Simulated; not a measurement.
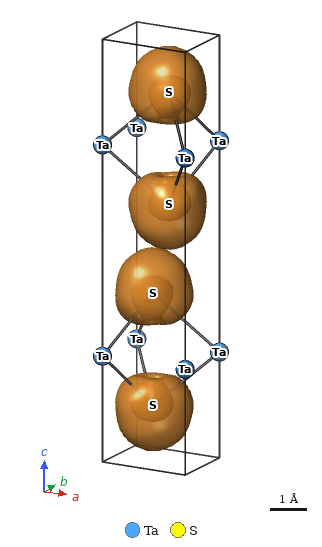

TaS₂. Isosurface of the electron localisation function at 0.75 (orange), seen slightly off an axis. Core shells and regions of very low density are left out. Sticks mark near contacts.

Space group P6₃/mmc; not relaxed (largest force 1.0 eV/Å); computed pressure about −9 GPa in this cell.

These are results of an electronic-structure code, DFT PBE+D3(BJ), scalar-relativistic, plane waves, PAW, not measurements.

Core electrons are frozen (PAW), and the valence fields are smoothed inside the atomic spheres.

Q: Where are the electrons localised?

A: The surface consists of four regions wrapped around S (the valence shell of each), counted in one cell of 6 atoms. Any copies at cell faces, edges or corners count once. Along the contacts the grid gives the following. Ta–S (2.53 Å): the ELF peaks at about 0.85 in the valence shell of S, 0.8 Å from its nucleus, and is about 0.45 at the midpoint.

Q: Does the calculation give a band gap?

A: It has no gap at the Fermi level in this calculation; for some compounds with open d or f shells that is a failure of the functional, or of the magnetic order tried, and not a property.

Run time: the PBE+D3(BJ) single point behind this (6 atoms in its input) took 17 s of wall time on 4 threads of Intel Xeon at 2.5 GHz (Skylake/Cascade Lake), with a peak memory of 0.59 GiB. Command: `dft run input.yaml --threads 4 --pin off --max-ram 8192MiB --backend cpu --events-out ev --progress --plain --runs-dir out`. The host was shared with other jobs. The program was a development build.
